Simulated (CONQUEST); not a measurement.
# A series of single points on TiSe

System: TiSe (P6₃/mmc, 8 atoms in the cell).
Method: Kohn-Sham DFT of a periodic cell, PBEsol, PseudoDojo NC PBEsol, no spin polarisation (CONQUEST 1.3).

The 7 runs differ only in the geometry, by an even scaling of the cell at fixed fractional positions. The structure derives from an entry of the Crystallography Open Database.

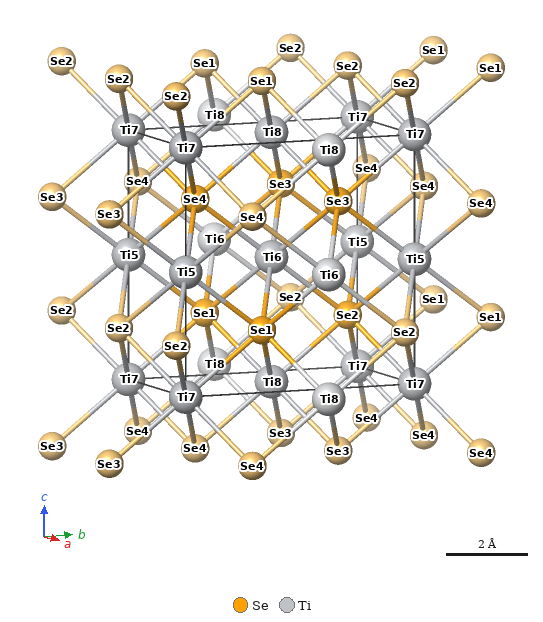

Figure 1. The structure of run 4 (ball-and-stick view of the cell of the calculation, seen slightly off an axis; neighbours outside the cell are drawn fainter; atoms are numbered from 1 in the order of the input).

## Input of run 4
```
IO.Title TiSe
IO.Coordinates coords.dat
IO.FractionalAtomicCoords T
IO.Iprint 2
IO.Iprint_init 1
General.NumberOfSpecies 2
General.PseudopotentialType hamann
AtomMove.TypeOfRun static
AtomMove.FullStress T
Grid.PointsAlongX 40
Grid.PointsAlongY 72
Grid.PointsAlongZ 72
DM.SolutionMethod diagon
Diag.MPMesh T
Diag.GammaCentred T
Diag.MPMeshX 8
Diag.MPMeshY 5
Diag.MPMeshZ 5
Diag.kT 0.00183747
minE.SCTolerance 1e-6
SC.MaxIters 100
IO.AtomChargeOutput T
%block ChemicalSpeciesLabel
1 78.960 Se
2 47.880 Ti
%endblock
```

Command:
```bash
OMP_NUM_THREADS=1 Conquest
```

Lattice vectors (Å) and fractional positions of run 4:
```
   3.559000    0.000000    0.000000
   0.000000    6.164369    0.000000
   0.000000    0.000000    6.220000
Se  0.000000  0.333333  0.250000
Se  0.500000  0.833333  0.250000
Se  0.000000  0.666667  0.750000
Se  0.500000  0.166667  0.750000
Ti  0.000000  0.000000  0.500000
Ti  0.500000  0.500000  0.500000
Ti  0.000000  0.000000  0.000000
Ti  0.500000  0.500000  0.000000
```

Run 5 has the same physical settings and fractional positions; its lattice vectors (Å) are:
```
   3.582570    0.000000    0.000000
   0.000000    6.205194    0.000000
   0.000000    0.000000    6.261193
```

## Results, with one run withheld

```tsv
run	volume per atom (Å³)	free energy per atom, from the lowest run given (meV)	pressure (GPa)
1	16.034	40.92	11.29
2	16.375	20.52	7.94
3	16.716	7.09	4.71
4	17.058	0.00	1.95
5	17.399	?	?
6	17.740	1.90	−2.73
7	18.081	9.90	−4.65
```

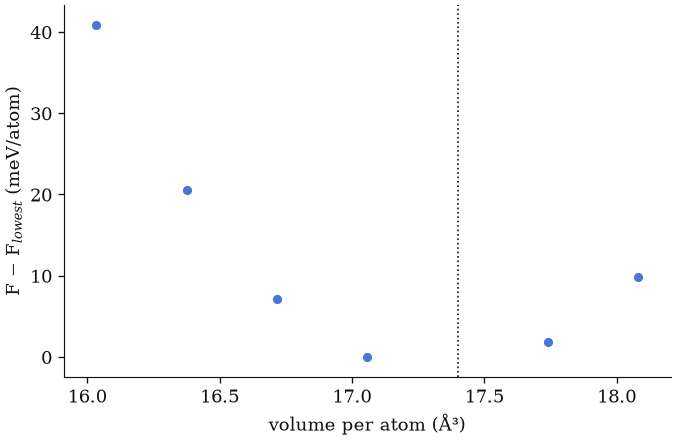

Figure 2. Free energy per atom of the runs given; the dotted line marks run 5.

Estimate the energy of run 5 from the others.

A cubic polynomial in V^(−2/3) (the Birch–Murnaghan form), fitted to the 6 runs given, misses them by at most 0.04 meV per atom. With x = V^(−2/3) − 0.15140 Å⁻², it reads F = 1.1581 + 2761.7 x + 6.7591e+05 x² + 1.4186e+06 x³ (meV per atom). At run 5 it gives −1.56 meV per atom, and the run itself gives −1.49. The slope of the fit gives a pressure −dF/dV of −0.50 GPa there, and the run prints −0.44 GPa. The two needn't agree exactly: the fit is approximate, and the printed stress carries an error of its own. The fit has its minimum at 17.327 Å³ per atom, where V d²F/dV² gives 122 GPa. Cell shape and fractional positions are held, so this is the stiffness under even scaling; the relaxed bulk modulus wasn't computed.

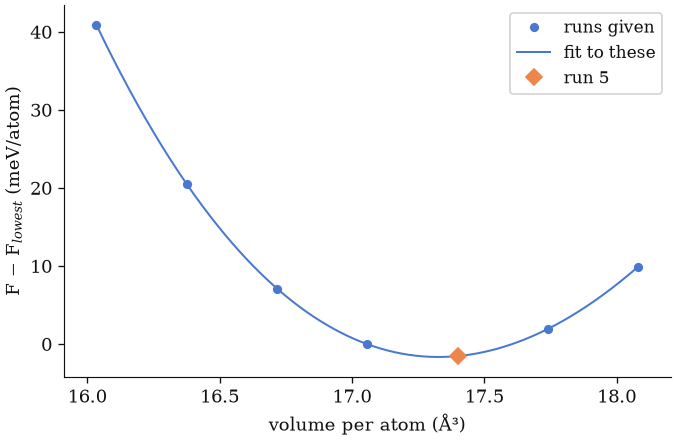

Figure 3. The fit and the withheld run.

## Some lines of the output (run 5)
```
[...]
          DFT Total Energy                 :      -721.884872345975850 Ha
          Free Energy (E-TS)               :      -721.891608689970667 Ha
          DFT Total Energy                 :      -721.888193868241615 Ha
          Free Energy (E-TS)               :      -721.890929700868469 Ha
          DFT Total Energy                 :      -721.888164779016734 Ha
          Free Energy (E-TS)               :      -721.890898367851150 Ha
          DFT Total Energy                 :      -721.888250241695232 Ha
          Free Energy (E-TS)               :      -721.890823655739609 Ha
          DFT Total Energy                 :      -721.888445447394815 Ha
          Free Energy (E-TS)               :      -721.890823589374349 Ha
          DFT Total Energy                 :      -721.888446007789526 Ha
      | Free Energy as E-TS      =      -721.890823589374349 Ha
      |* DFT total energy        =      -721.888446007789526 Ha
    force: Average pressure:     -0.43714481 GPa
```

Notes: With a small basis of atomic orbitals these values can differ much from converged plane-wave results.

Cost: 7 timed runs behind this (PBEsol equation of state) took 3.3 to 3.9 min of wall time each (median 3.8 min), on one thread of AMD EPYC 7R43 (Zen 3). The hosts were shared with other jobs, which can slow a run.
